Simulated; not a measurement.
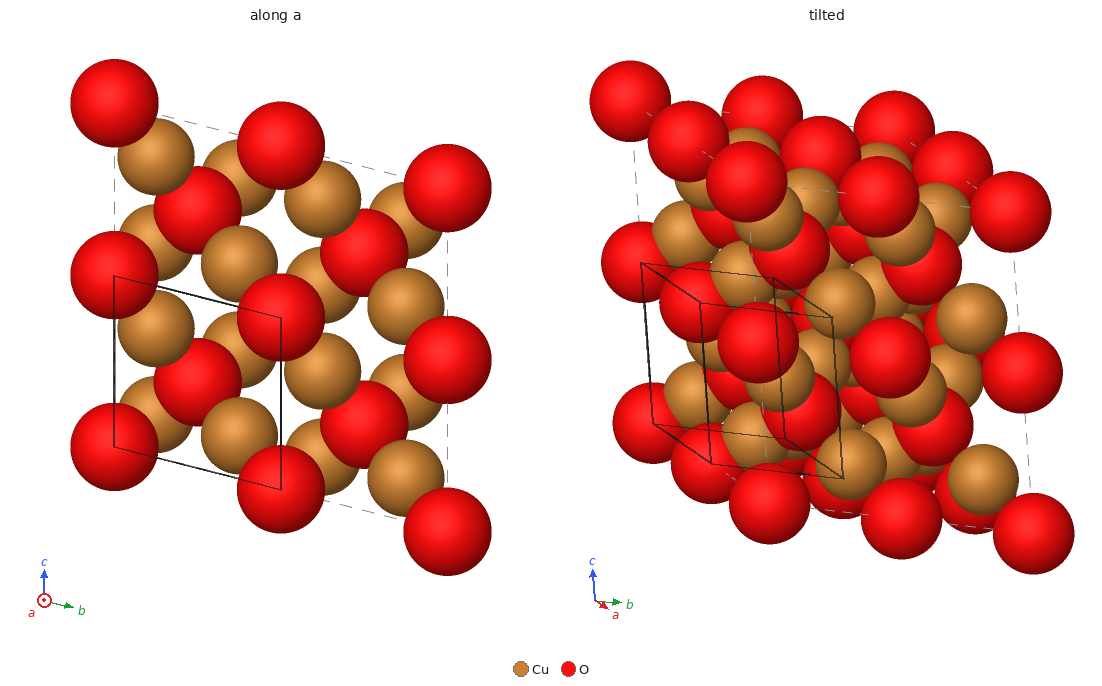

Shown here is a space-filling view of the crystal, taken along the a axis and slightly off an axis. One simulation cell is drawn solid; the view covers 2×2×2 cells.

Input for the calculation:
```yaml
crystal:
  lattice:
    - [4.3523053177, -0.4657448495, -0.4657448495]
    - [-0.4657448495, 4.3523053177, -0.4657448495]
    - [-0.4657448495, -0.4657448495, 4.3523053177]
  atoms:
    - { symbol: Cu, position: [0.25, 0.25, 0.25] }
    - { symbol: Cu, position: [0.25, 0.75, 0.75] }
    - { symbol: Cu, position: [0.75, 0.75, 0.25] }
    - { symbol: Cu, position: [0.75, 0.25, 0.75] }
    - { symbol: O, position: [0.0, 0.0, 0.0] }
    - { symbol: O, position: [0.5, 0.5, 0.5] }
basis:
  ecutwfc: 420
kpoints:
  mp_grid: { grid: [10, 10, 10] }
hamiltonian:
  xc: pbe
scf:
  occupations: { method: gaussian, width: 0.05 }
output:
  forces: true
  stress: true
  eigenvalues: true
```
Run as:
```sh
dft run input.yaml --threads 1 --pin off --max-ram 2560MiB --backend cpu --events-out ev --progress --plain --runs-dir out
```

Method used: unnamed code, DFT PBE, scalar-relativistic, plane waves, PAW. It ran with plane waves to 420 eV, a 10×10×10 mesh of k-points, Gaussian smearing of 0.05 eV, no spin polarisation.

Classify it as metallic or gapped, with the value.

Answer. A semiconductor at this level, with a gap of 0.18 eV on the k-mesh (the true edges may lie between mesh points, so the gap can be somewhat smaller).

How far is the cell from zero pressure?

Answer. The computed pressure is 23.5 GPa (compressed: it would expand). The stress isn't hydrostatic: its largest component is 34.5 GPa in size.

Origin of the cell: a structure as deposited in the Crystallography Open Database. The cell was then strained or its atoms displaced on purpose. An electronic-structure calculation with the program was run on it.

At this level of theory the cell isn't at rest (compressed, at 23 GPa and force components up to 9.0 eV/Å), so its distances can differ from those at equilibrium, the more so the softer the solid.

Cost: the PBE single point behind this (6 atoms in its input) needed 70 s on one thread of Intel Xeon at 2.5 GHz (Skylake/Cascade Lake), with a peak memory of 0.59 GiB. The host was shared, and the program was a development build.
